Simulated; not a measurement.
Geometry relaxation of C9O (part 1 of 2)

C9O (slab, 10 atoms in the cell), computed with DFT PBE+D3(BJ), scalar-relativistic, plane waves, PAW, no spin polarisation.

The structure derives from an entry of the Crystallography Open Database. The input holds or restrains some coordinates. It belongs to a series of runs on one base structure; here: CO put at a hollow C-C site.

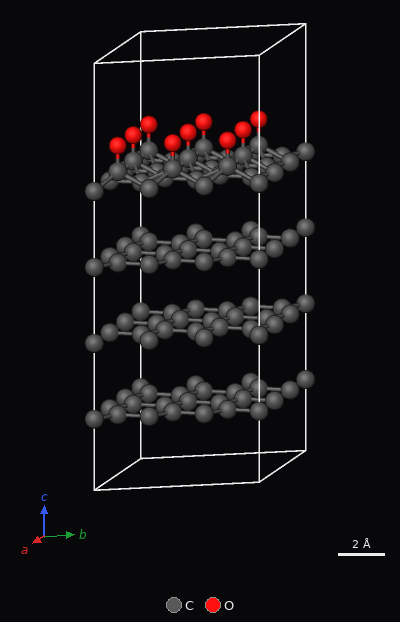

Figure 1. The input geometry (ball-and-stick view of the 3 × 3 repeat of the cell, with the vacuum cut short, seen slightly off an axis). An atom can appear more than once, as a periodic image.

### Input
```yaml
crystal:
  lattice:
    - [2.4649796696, 0.0, 0.0]
    - [-1.2324898348, 2.1347350137, 0.0]
    - [0.0, 0.0, 30.2576501055]
  atoms:
    - { symbol: C, position: [0.0, 0.0, 0.2809206996] }
    - { symbol: C, position: [0.6666666667, 0.3333333333, 0.2809206918] }
    - { symbol: C, position: [0.0, 0.0, 0.3922716013] }
    - { symbol: C, position: [0.3333333333, 0.6666666667, 0.3922715935] }
    - { symbol: C, position: [0.0, 0.0, 0.503622503] }
    - { symbol: C, position: [0.6666666667, 0.3333333333, 0.5036224952] }
    - { symbol: C, position: [0.0, 0.0, 0.6149734048] }
    - { symbol: C, position: [0.3333333333, 0.6666666667, 0.614973397] }
    - { symbol: C, position: [0.6666666667, 0.3333333333, 0.6374470601] }
    - { symbol: O, position: [0.6666666667, 0.3333333333, 0.6754539773] }
basis:
  ecutwfc: 420
kpoints:
  mp_grid: { grid: [12, 12, 1] }
hamiltonian:
  xc: pbe
  dispersion: d3bj
scf:
  occupations: { method: gaussian, width: 0.1 }
output:
  forces: true
  eigenvalues: true
  write_density: true
  write_potential: true
  elf: true
  volumetric_format: npy
relax:
  adjacent_minimum: "off"
  f_tol: 0.03
  max_steps: 70
  constraints: [{ sites: [0, 1, 2, 3] }]
efield:
  axis: 3
  dipole_correction: true
  ramp_width: 0.04
```

Hardware: 2 threads of AMD EPYC (Zen 3), 32 GiB of memory available, shared host.

Command:
```bash
dft run input.yaml --threads 2 --pin off --max-ram 5120MiB --backend cpu --events-out ev --progress --plain --runs-dir out
```

### Log
```
Engine: dft, x86_64-unknown-linux-gnu
Pseudopotentials: kind: paw
Pseudopotential: C, paw, valence charge 4, recommended cutoff 420 eV (normal), C.paw
Pseudopotential: O, paw, valence charge 6, recommended cutoff 420 eV (normal), O.paw
Functional definition: PBE
  parameter kappa = 0.804
  parameter beta = 0.06672455060314922
  exchange = pbe_x(kappa = kappa, mu = beta*pi^2/3)
  correlation = pbe_c(beta = beta)
Crystal: 10 atoms, lattice volume = 159.218 Å³
Basis set: ecut = 420 eV, 2999 PW (Γ), exchange–correlation on 36×36×432 points (8 copies of the dense FFT grid, shifted against one another)
Bands: 31, of which v1, the nominal top of the filled ones, is band 21 counted from 1 (20 counted from 0)
Symmetry: 6 space group operations
Space group: P3m1 (ITA 156), of the structure as read, at distance tolerance 5.4e-5 Å
k-points: 19 of 144 (time reversal used)
Non-local potential: C, projectors of the file, l = 0: 2, l = 1: 2, l = 2: 1
Non-local potential: O, projectors of the file, l = 0: 2, l = 1: 2, l = 2: 1
PAW form: soft (Blöchl's): semilocal exchange-correlation on the pseudo side does not see the compensation charge
PAW one-centre angular grid: C, 110 points (default); XC on 64 Gauss nodes
PAW one-centre angular grid: O, 110 points (default); XC on 64 Gauss nodes
Initial density: superposition of atomic densities (neutral atoms: chi_scale 0, normalization atom), corrected by the library's trained network
Initial wavefunctions: pseudopotential atomic-orbital guess
Functional: x = pbe(κ = 0.804, μ = 0.2195149727645171), c = pbe(β = 0.06672455060314922)
SCF iter   1: F=—  HF=-2813.543941 eV  |F-HF|=—  |Δ(HF+E_count)|=         —  Δρ=3.58e-2  dr2=4.15e1  ethr=1.77e-3  p=0.060 e·Å  D=6.85e-2 V/Å  ΔV_dip=-2.07 eV  dr2_dipole=2.33e1  V_vac-E_F(+/−)=4.54/6.61 eV  ⟨swp⟩=8.4  Hψ=3380  notcnv=0  defer=48
efield: sawtooth ramp at fractional position 0.9582 (placed from the atoms, in the widest stretch of the axis that holds none; the zero of the levels goes with the place), width 0.0400; the density the first Hamiltonian is built on has a dipole p = 0.060 e·Å; the dipole correction subtracts the counter field D = 6.85e-2 V/Å, which shifts the + side's vacuum level by -2.07 eV against the − side's; the planar-averaged density in the ramp window peaks in size at 4.2e-5 e/Å³
preconditioner: auto → LDOS  [metal: Δε(μ)=0.049 eV  Ē_g=15.874 eV  σ=0.100 eV  W_gap=0.27  n_scr=20 (ndim 8)  ℏωp=18.8 eV  f_vac=0.509  D(μ)=2.95/eV (n_scr^D=16)  β→1.0]
SCF iter   2: F=—  HF=-2812.428660 eV  |F-HF|=—  |Δ(HF+E_count)|=    1.12e0  Δρ=1.18e-2  dr2=7.16e-1  ethr=1.77e-3  p=-0.093 e·Å  D=-1.06e-1 V/Å  ΔV_dip=3.20 eV  dr2_dipole=8.72e-2  V_vac-E_F(+/−)=7.35/4.15 eV  ⟨swp⟩=3.8  Hψ=1168  notcnv=0  defer=82
SCF iter   3: F=—  HF=-2812.426354 eV  |F-HF|=—  |Δ(HF+E_count)|=   2.31e-3  Δρ=6.37e-3  dr2=4.93e-1  ethr=1.70e-3  p=-0.097 e·Å  D=-1.11e-1 V/Å  ΔV_dip=3.34 eV  dr2_dipole=4.30e-3  V_vac-E_F(+/−)=7.88/4.53 eV  ⟨swp⟩=3.6  Hψ=1146  notcnv=0  defer=85
SCF iter   4: F=—  HF=-2812.342924 eV  |F-HF|=—  |Δ(HF+E_count)|=   8.34e-2  Δρ=2.49e-3  dr2=7.40e-2  ethr=1.17e-3  p=-0.100 e·Å  D=-1.14e-1 V/Å  ΔV_dip=3.45 eV  dr2_dipole=1.84e-2  V_vac-E_F(+/−)=7.78/4.33 eV  ⟨swp⟩=2.8  Hψ=898  notcnv=0  defer=82
SCF iter   5: F=—  HF=-2812.336631 eV  |F-HF|=—  |Δ(HF+E_count)|=   6.29e-3  Δρ=1.56e-3  dr2=3.20e-2  ethr=1.76e-4  p=-0.099 e·Å  D=-1.12e-1 V/Å  ΔV_dip=3.39 eV  dr2_dipole=1.26e-2  V_vac-E_F(+/−)=7.67/4.28 eV  ⟨swp⟩=2.3  Hψ=777  notcnv=0  defer=69
SCF iter   6: F=—  HF=-2812.335969 eV  |F-HF|=—  |Δ(HF+E_count)|=   6.62e-4  Δρ=4.52e-4  dr2=4.46e-3  ethr=7.62e-5  p=-0.100 e·Å  D=-1.13e-1 V/Å  ΔV_dip=3.43 eV  dr2_dipole=1.86e-3  V_vac-E_F(+/−)=7.71/4.28 eV  ⟨swp⟩=1.1  Hψ=588  notcnv=0  defer=70
SCF iter   7: F=—  HF=-2812.335922 eV  |F-HF|=—  |Δ(HF+E_count)|=   4.76e-5  Δρ=2.53e-4  dr2=3.86e-4  ethr=1.06e-5  p=-0.100 e·Å  D=-1.14e-1 V/Å  ΔV_dip=3.45 eV  dr2_dipole=1.69e-4  V_vac-E_F(+/−)=7.73/4.28 eV  ⟨swp⟩=1.7  Hψ=586  notcnv=0  defer=70
SCF iter   8: F=—  HF=-2812.335920 eV  |F-HF|=—  |Δ(HF+E_count)|=   1.37e-6  Δρ=8.76e-5  dr2=2.26e-5  ethr=5.36e-8  p=-0.100 e·Å  D=-1.14e-1 V/Å  ΔV_dip=3.45 eV  dr2_dipole=2.89e-6  V_vac-E_F(+/−)=7.73/4.28 eV  ⟨swp⟩=29.4  Hψ=7869  notcnv=0
SCF iter   9: F=-2812.335921 eV  HF=-2812.335924 eV  |F-HF|=2.70e-6  |Δ(HF+E_count)|=   3.55e-6  Δρ=2.83e-5  dr2=3.40e-6  ethr=5.36e-8  p=-0.100 e·Å  D=-1.14e-1 V/Å  ΔV_dip=3.44 eV  dr2_dipole=1.48e-6  V_vac-E_F(+/−)=7.72/4.28 eV  ⟨swp⟩=18.5  Hψ=5572  notcnv=0
SCF 1 converged in 9 iterations: F = -2812.335921 eV  dr2 = 3.40e-6
  greatest PAW one-centre occupation: 0.895 electrons in one spin orbital (limit 2), on the O atom at site 9 (counted from 0), in its partial waves of l = 0
relax step   1: F+E_penalty+E_count = -2812.33592129 eV  Δ(F+E_penalty+E_count) = +0.000e0 eV  max|allowed force component| = 8.699e0 eV/Å  Δτ_max = 0.0000 Å  (9 SCF iters, dr2 threshold 2.25e-5 eV, accepted)
Initial density: handed on by an earlier stage of this run
Initial wavefunctions: those handed on with the density
iter 1 solved again at ethr=1.76e-3 eV; its pass at ethr=3.10e-3 eV (dr2=7.41e-1 eV) is discarded
SCF iter   1: F=—  HF=-2814.445790 eV  |F-HF|=—  |Δ(HF+E_count)|=         —  Δρ=1.85e-2  dr2=7.46e-1  ethr=1.76e-3  p=-0.100 e·Å  D=-1.14e-1 V/Å  ΔV_dip=3.44 eV  dr2_dipole=1.34e-1  V_vac-E_F(+/−)=7.40/3.95 eV  ⟨swp⟩=1.0  Hψ=2965  notcnv=0  defer=42
efield: sawtooth ramp at fractional position 0.9582 (handed on by an earlier solve), width 0.0400; the density the first Hamiltonian is built on has a dipole p = -0.100 e·Å; the dipole correction subtracts the counter field D = -1.14e-1 V/Å, which shifts the + side's vacuum level by +3.44 eV against the − side's; the planar-averaged density in the ramp window peaks in size at 2.5e-6 e/Å³
preconditioner: auto → LDOS  [metal: Δε(μ)=0.094 eV  Ē_g=15.922 eV  σ=0.100 eV  W_gap=0.48  n_scr=20 (ndim 8)  ℏωp=19.0 eV  f_vac=0.505  D(μ)=1.06/eV (n_scr^D=10)  β→1.0]
SCF iter   2: F=—  HF=-2814.442323 eV  |F-HF|=—  |Δ(HF+E_count)|=   3.47e-3  Δρ=1.18e-2  dr2=1.75e0  ethr=1.76e-3  p=-0.064 e·Å  D=-7.22e-2 V/Å  ΔV_dip=2.18 eV  dr2_dipole=8.97e-1  V_vac-E_F(+/−)=7.77/5.59 eV  ⟨swp⟩=3.7  Hψ=1166  notcnv=0  defer=45  recentre
SCF iter   3: F=—  HF=-2814.308857 eV  |F-HF|=—  |Δ(HF+E_count)|=   1.33e-1  Δρ=4.36e-3  dr2=5.57e-2  ethr=1.76e-3  p=-0.091 e·Å  D=-1.04e-1 V/Å  ΔV_dip=3.14 eV  dr2_dipole=9.44e-3  V_vac-E_F(+/−)=7.64/4.50 eV  ⟨swp⟩=2.9  Hψ=1087  notcnv=0  defer=76
SCF iter   4: F=—  HF=-2814.309308 eV  |F-HF|=—  |Δ(HF+E_count)|=   4.51e-4  Δρ=3.64e-3  dr2=6.57e-2  ethr=1.33e-4  p=-0.106 e·Å  D=-1.20e-1 V/Å  ΔV_dip=3.64 eV  dr2_dipole=2.78e-2  V_vac-E_F(+/−)=7.66/4.02 eV  ⟨swp⟩=2.5  Hψ=1085  notcnv=0  defer=73
SCF iter   5: F=—  HF=-2814.302296 eV  |F-HF|=—  |Δ(HF+E_count)|=   7.01e-3  Δρ=1.26e-3  dr2=2.50e-3  ethr=1.33e-4  p=-0.097 e·Å  D=-1.10e-1 V/Å  ΔV_dip=3.34 eV  dr2_dipole=5.59e-6  V_vac-E_F(+/−)=7.63/4.29 eV  ⟨swp⟩=2.1  Hψ=850  notcnv=0  defer=72
SCF iter   6: F=—  HF=-2814.301754 eV  |F-HF|=—  |Δ(HF+E_count)|=   5.42e-4  Δρ=2.41e-4  dr2=1.18e-4  ethr=5.95e-6  p=-0.098 e·Å  D=-1.11e-1 V/Å  ΔV_dip=3.35 eV  dr2_dipole=1.45e-7  V_vac-E_F(+/−)=7.64/4.28 eV  ⟨swp⟩=2.0  Hψ=961  notcnv=0  defer=75
SCF iter   7: F=-2814.301765 eV  HF=-2814.301765 eV  |F-HF|=1.94e-7  |Δ(HF+E_count)|=   1.15e-5  Δρ=8.20e-5  dr2=1.05e-5  ethr=2.38e-7  p=-0.098 e·Å  D=-1.11e-1 V/Å  ΔV_dip=3.36 eV  dr2_dipole=1.30e-6  V_vac-E_F(+/−)=7.64/4.28 eV  ⟨swp⟩=27.1  Hψ=7282  notcnv=0
SCF 2 converged in 7 iterations: F = -2814.301765 eV  dr2 = 1.05e-5
  greatest PAW one-centre occupation: 0.890 electrons in one spin orbital (limit 2), on the O atom at site 9 (counted from 0), in its partial waves of l = 0
relax step   2: F+E_penalty+E_count = -2814.30176510 eV  Δ(F+E_penalty+E_count) = -1.966e0 eV  max|allowed force component| = 1.090e1 eV/Å  Δτ_max = 0.1136 Å  (7 SCF iters, dr2 threshold 1.00e-4 eV, accepted)
[... from here on the SCF iterations and repeated set-up lines of each step are left out, up to the last step ...]
SCF 3 converged in 11 iterations: F = -2818.019404 eV  dr2 = 7.83e-6
relax step   3: F+E_penalty+E_count = -2818.01940386 eV  Δ(F+E_penalty+E_count) = -3.718e0 eV  max|allowed force component| = 1.210e1 eV/Å  Δτ_max = 0.1960 Å  (11 SCF iters, dr2 threshold 1.00e-4 eV, accepted)
SCF 4 converged in 9 iterations: F = -2820.033284 eV  dr2 = 1.50e-5
relax step   4: F+E_penalty+E_count = -2820.03328401 eV  Δ(F+E_penalty+E_count) = -2.014e0 eV  max|allowed force component| = 1.331e1 eV/Å  Δτ_max = 0.1959 Å  (9 SCF iters, dr2 threshold 1.00e-4 eV, accepted)
SCF 5 converged in 10 iterations: F = -2821.944788 eV  dr2 = 1.47e-6
relax step   5: F+E_penalty+E_count = -2821.94478845 eV  Δ(F+E_penalty+E_count) = -1.912e0 eV  max|allowed force component| = 1.183e1 eV/Å  Δτ_max = 0.1941 Å  (10 SCF iters, dr2 threshold 1.00e-4 eV, accepted)
SCF 6 converged in 10 iterations: F = -2823.224549 eV  dr2 = 1.80e-5
relax step   6: F+E_penalty+E_count = -2823.22454863 eV  Δ(F+E_penalty+E_count) = -1.280e0 eV  max|allowed force component| = 4.211e0 eV/Å  Δτ_max = 0.1945 Å  (10 SCF iters, dr2 threshold 1.00e-4 eV, accepted)
SCF 7 converged in 7 iterations: F = -2823.695465 eV  dr2 = 4.36e-6
relax step   7: F+E_penalty+E_count = -2823.69546524 eV  Δ(F+E_penalty+E_count) = -4.709e-1 eV  max|allowed force component| = 1.379e0 eV/Å  Δτ_max = 0.1944 Å  (7 SCF iters, dr2 threshold 1.00e-4 eV, accepted)
SCF 8 converged in 7 iterations: F = -2823.891026 eV  dr2 = 2.30e-5
relax step   8: F+E_penalty+E_count = -2823.89102603 eV  Δ(F+E_penalty+E_count) = -1.956e-1 eV  max|allowed force component| = 2.273e0 eV/Å  Δτ_max = 0.1983 Å  (7 SCF iters, dr2 threshold 1.00e-4 eV, accepted)
SCF 9 converged in 7 iterations: F = -2823.993247 eV  dr2 = 8.37e-6
relax step   9: F+E_penalty+E_count = -2823.99324672 eV  Δ(F+E_penalty+E_count) = -1.022e-1 eV  max|allowed force component| = 2.971e-1 eV/Å  Δτ_max = 0.1940 Å  (7 SCF iters, dr2 threshold 1.00e-4 eV, accepted)
SCF 10 converged in 11 iterations: F = -2824.044286 eV  dr2 = 3.62e-11
relax step  10: F+E_penalty+E_count = -2824.04428591 eV  Δ(F+E_penalty+E_count) = -5.104e-2 eV  max|allowed force component| = 2.063e-1 eV/Å  Δτ_max = 0.2000 Å  (11 SCF iters, dr2 threshold 5.52e-6 eV, accepted)
SCF 11 converged in 10 iterations: F = -2824.078714 eV  dr2 = 2.95e-10
relax step  11: F+E_penalty+E_count = -2824.07871359 eV  Δ(F+E_penalty+E_count) = -3.443e-2 eV  max|allowed force component| = 7.997e-2 eV/Å  Δτ_max = 0.1960 Å  (10 SCF iters, dr2 threshold 2.66e-6 eV, accepted)
SCF 12 converged in 9 iterations: F = -2824.102194 eV  dr2 = 9.78e-9
relax step  12: F+E_penalty+E_count = -2824.10219412 eV  Δ(F+E_penalty+E_count) = -2.348e-2 eV  max|allowed force component| = 4.925e-2 eV/Å  Δτ_max = 0.1907 Å  (9 SCF iters, dr2 threshold 9.61e-7 eV, accepted)
SCF 13 converged in 10 iterations: F = -2824.118406 eV  dr2 = 5.66e-10
relax step  13: F+E_penalty+E_count = -2824.11840607 eV  Δ(F+E_penalty+E_count) = -1.621e-2 eV  max|allowed force component| = 8.062e-2 eV/Å  Δτ_max = 0.1949 Å  (10 SCF iters, accepted)
SCF 14 converged in 10 iterations: F = -2824.127421 eV  dr2 = 4.52e-10
relax step  14: F+E_penalty+E_count = -2824.12742111 eV  Δ(F+E_penalty+E_count) = -9.015e-3 eV  max|allowed force component| = 4.234e-2 eV/Å  Δτ_max = 0.1913 Å  (10 SCF iters, dr2 threshold 2.47e-6 eV, accepted)
SCF 15 converged in 11 iterations: F = -2824.129642 eV  dr2 = 8.19e-10
relax step  15: F+E_penalty+E_count = -2824.12964179 eV  Δ(F+E_penalty+E_count) = -2.221e-3 eV  max|allowed force component| = 2.403e-2 eV/Å  Δτ_max = 0.1995 Å  (11 SCF iters, accepted)
SCF 16 converged in 10 iterations: F = -2824.127282 eV  dr2 = 8.08e-10
relax step  16: F+E_penalty+E_count = -2824.12728244 eV  Δ(F+E_penalty+E_count) = +2.359e-3 eV  max|allowed force component| = 4.951e-2 eV/Å  Δτ_max = 0.1961 Å  (10 SCF iters, rejected (line search))
SCF 17 converged in 9 iterations: F = -2824.131144 eV  dr2 = 1.81e-9
relax step  17: F+E_penalty+E_count = -2824.13114362 eV  Δ(F+E_penalty+E_count) = -1.502e-3 eV  max|allowed force component| = 5.420e-3 eV/Å  Δτ_max = 0.0926 Å  (9 SCF iters, accepted)
SCF iter   1: F=—  HF=-2824.134956 eV  |F-HF|=—  |Δ(HF+E_count)|=         —  Δρ=6.53e-3  dr2=2.25e-2  ethr=7.87e-4  p=-0.044 e·Å  D=-4.96e-2 V/Å  ΔV_dip=1.50 eV  dr2_dipole=1.26e-3  V_vac-E_F(+/−)=5.79/4.29 eV  ⟨swp⟩=3.1  Hψ=1532  notcnv=0  defer=53
efield: sawtooth ramp at fractional position 0.9582 (handed on by an earlier solve), width 0.0400; the density the first Hamiltonian is built on has a dipole p = -0.044 e·Å; the dipole correction subtracts the counter field D = -4.96e-2 V/Å, which shifts the + side's vacuum level by +1.50 eV against the − side's; the planar-averaged density in the ramp window peaks in size at 3.9e-6 e/Å³
preconditioner: auto → LDOS  [metal: Δε(μ)=0.008 eV  Ē_g=15.051 eV  σ=0.100 eV  W_gap=0.04  n_scr=20 (ndim 8)  ℏωp=19.1 eV  f_vac=0.426  D(μ)=0.74/eV (n_scr^D=8)  β→1.0]
SCF iter   2: F=—  HF=-2824.134655 eV  |F-HF|=—  |Δ(HF+E_count)|=   3.01e-4  Δρ=2.87e-3  dr2=1.73e-2  ethr=5.37e-5  p=-0.043 e·Å  D=-4.83e-2 V/Å  ΔV_dip=1.46 eV  dr2_dipole=9.11e-5  V_vac-E_F(+/−)=5.75/4.29 eV  ⟨swp⟩=2.0  Hψ=1220  notcnv=0  defer=57
SCF iter   3: F=—  HF=-2824.131459 eV  |F-HF|=—  |Δ(HF+E_count)|=   3.20e-3  Δρ=9.16e-4  dr2=1.99e-3  ethr=4.12e-5  p=-0.044 e·Å  D=-5.00e-2 V/Å  ΔV_dip=1.51 eV  dr2_dipole=3.86e-4  V_vac-E_F(+/−)=5.80/4.29 eV  ⟨swp⟩=2.1  Hψ=975  notcnv=0  defer=57
SCF iter   4: F=—  HF=-2824.131156 eV  |F-HF|=—  |Δ(HF+E_count)|=   3.02e-4  Δρ=2.17e-4  dr2=1.16e-4  ethr=4.73e-6  p=-0.044 e·Å  D=-4.96e-2 V/Å  ΔV_dip=1.50 eV  dr2_dipole=2.85e-5  V_vac-E_F(+/−)=5.79/4.29 eV  ⟨swp⟩=2.2  Hψ=762  notcnv=0  defer=57
SCF iter   5: F=—  HF=-2824.131141 eV  |F-HF|=—  |Δ(HF+E_count)|=   1.51e-5  Δρ=4.25e-5  dr2=3.64e-6  ethr=2.77e-7  p=-0.044 e·Å  D=-4.95e-2 V/Å  ΔV_dip=1.50 eV  dr2_dipole=5.97e-7  V_vac-E_F(+/−)=5.79/4.29 eV  ⟨swp⟩=2.0  Hψ=746  notcnv=0  defer=57
SCF iter   6: F=—  HF=-2824.131197 eV  |F-HF|=—  |Δ(HF+E_count)|=   5.51e-5  Δρ=8.90e-6  dr2=1.33e-7  ethr=8.67e-9  p=-0.044 e·Å  D=-4.95e-2 V/Å  ΔV_dip=1.50 eV  dr2_dipole=2.25e-8  V_vac-E_F(+/−)=5.79/4.29 eV  ⟨swp⟩=2.1  Hψ=945  notcnv=0  defer=55
iter 7 did not close the SCF: its close was put off until two iterations running show no level that it waits for move by more than its bar (scf_convergence_deferred on its scf_iter line)
SCF iter   7: F=-2824.131197 eV  HF=-2824.131197 eV  |F-HF|=8.18e-8  |Δ(HF+E_count)|=   1.20e-7  Δρ=2.20e-6  dr2=4.91e-9  ethr=2.38e-10  p=-0.044 e·Å  D=-4.95e-2 V/Å  ΔV_dip=1.50 eV  dr2_dipole=3.11e-10  V_vac-E_F(+/−)=5.79/4.29 eV  ⟨swp⟩=17.5  Hψ=4717  notcnv=0
iter 8 did not close the SCF: its close was put off until two iterations running show no level that it waits for move by more than its bar (scf_convergence_deferred on its scf_iter line)
SCF iter   8: F=-2824.131197 eV  HF=-2824.131197 eV  |F-HF|=1.10e-8  |Δ(HF+E_count)|=   7.27e-8  Δρ=7.25e-7  dr2=5.45e-10  ethr=1.17e-11  p=-0.044 e·Å  D=-4.95e-2 V/Å  ΔV_dip=1.50 eV  dr2_dipole=1.07e-11  V_vac-E_F(+/−)=5.79/4.29 eV  ⟨swp⟩=9.1  Hψ=3821  notcnv=0
SCF iter   9: F=-2824.131197 eV  HF=-2824.131197 eV  |F-HF|=5.11e-10  |Δ(HF+E_count)|=   1.07e-8  Δρ=2.76e-7  dr2=7.52e-11  ethr=1.30e-12  p=-0.044 e·Å  D=-4.95e-2 V/Å  ΔV_dip=1.50 eV  dr2_dipole=3.09e-12  V_vac-E_F(+/−)=5.79/4.29 eV  ⟨swp⟩=6.8  Hψ=3420  notcnv=0
SCF 18 converged in 9 iterations: F = -2824.131197 eV  dr2 = 7.52e-11
relax step  18: F+E_penalty+E_count = -2824.13119676 eV  Δ(F+E_penalty+E_count) = -5.313e-5 eV  max|allowed force component| = 4.208e-3 eV/Å  Δτ_max = 0.0424 Å  (9 SCF iters, accepted)
```

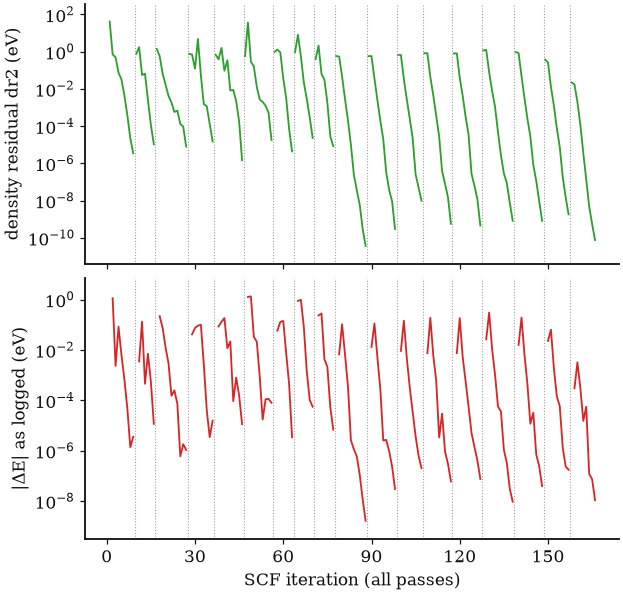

Figure 2. Convergence of the self-consistent field: density residual dr2 and size of the energy change against the SCF iteration. The dotted lines part the SCF passes of the relaxation: geometry steps, rejected trials and re-solves on a re-selected basis. The 18 passes take 7 to 11 iterations each, 166 in all.

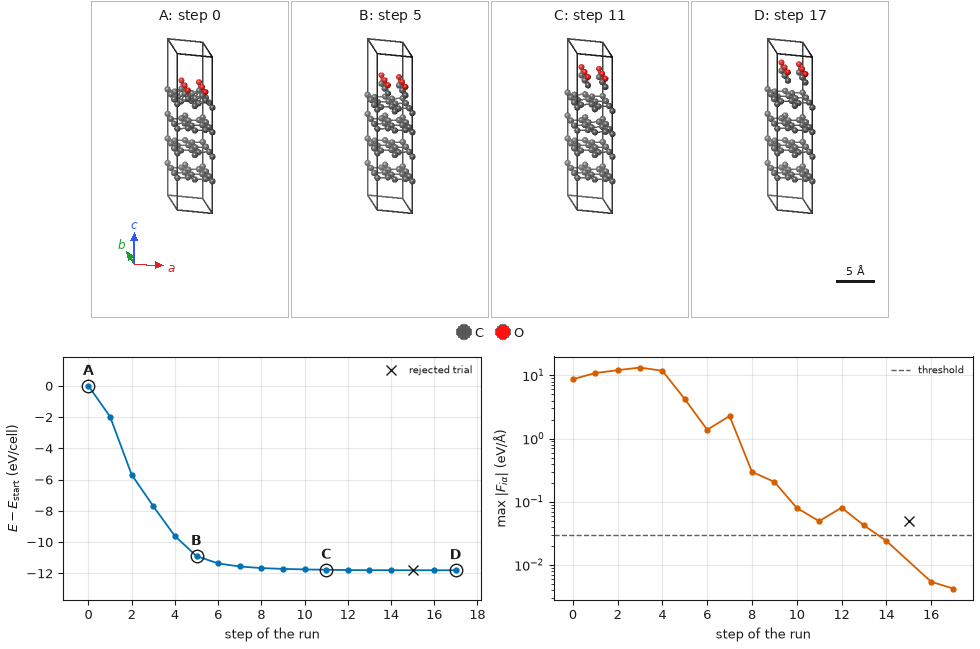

Figure 3. Frames of the restrained relaxation (ball-and-stick view of the 2 × 3 repeat of the cell, with the vacuum cut short, seen slightly off an axis) above the curves, on which the letters mark them (the first geometry is step 0 here and step 1 in the log).

Timing: the PBE+D3(BJ) relaxation behind this (10 atoms in its input) took 91 s of wall time on 2 threads of AMD EPYC 7R43 (Zen 3). The machine was shared, and the program was a development build.
